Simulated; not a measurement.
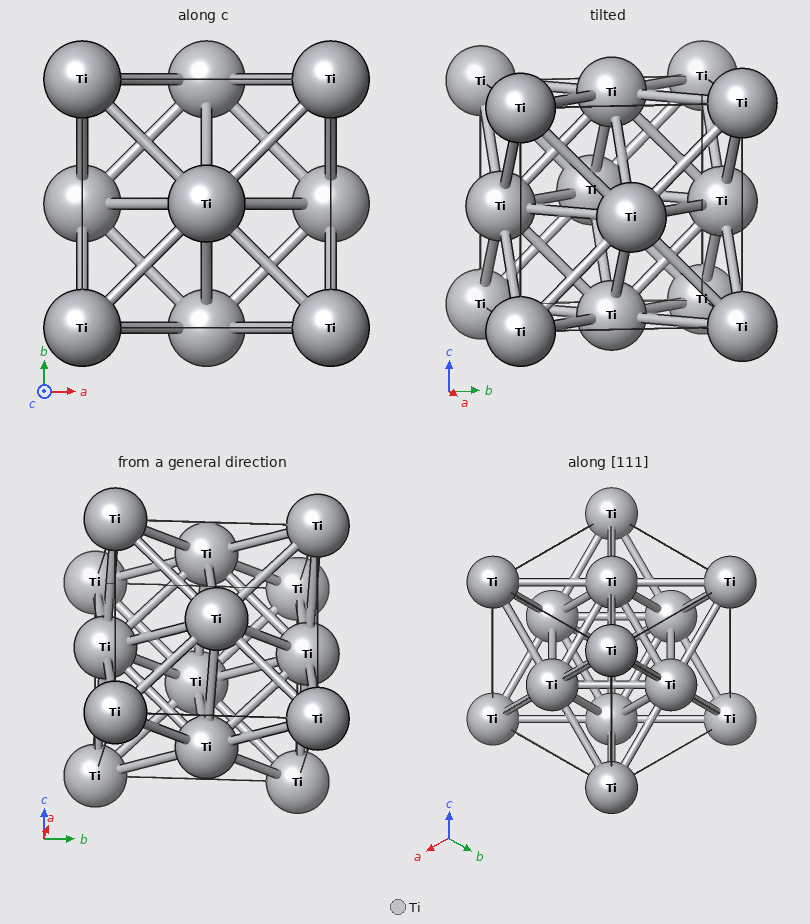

View along the c axis, slightly off an axis, from a general direction and along [111], drawn as a ball-and-stick model. One conventional unit cell is outlined, and atoms on its boundary appear in each equivalent place.

Size of the cell: a = 4.04 Å, b = 4.04 Å, c = 4.04 Å, α = 90.00°, β = 90.00°, γ = 90.00°.

Bonds shown: Ti–Ti up to 3.20 Å (cut-off distances).

Count the atoms in the cell.

4 (titanium), counting shared atoms by their share.

Which of the Bravais lattices applies?

Face-centred cubic.

State the space group and its number.

Fm-3m (No. 225), with Ti on 4a.

Which known structure type is this?

Face-centred cubic (Cu type).

Does the bonding give isolated units, chains, sheets or a framework?

The bonds build a three-dimensional framework.

Starting structure: a structure as deposited in the Crystallography Open Database. Earlier steps of the study may have refined or changed the cell and positions. It went into a calculation with the program.

Cost: the PBEsol phonon run behind this took 94 s of wall time on one thread of AMD EPYC 7R43 (Zen 3), with a peak memory of 1.2 GiB. Command: `dft run input.yaml --threads 1 --pin off --max-ram 3072MiB --backend cpu --events-out ev --progress --plain --runs-dir out`. The host was shared, and the program was a development build.
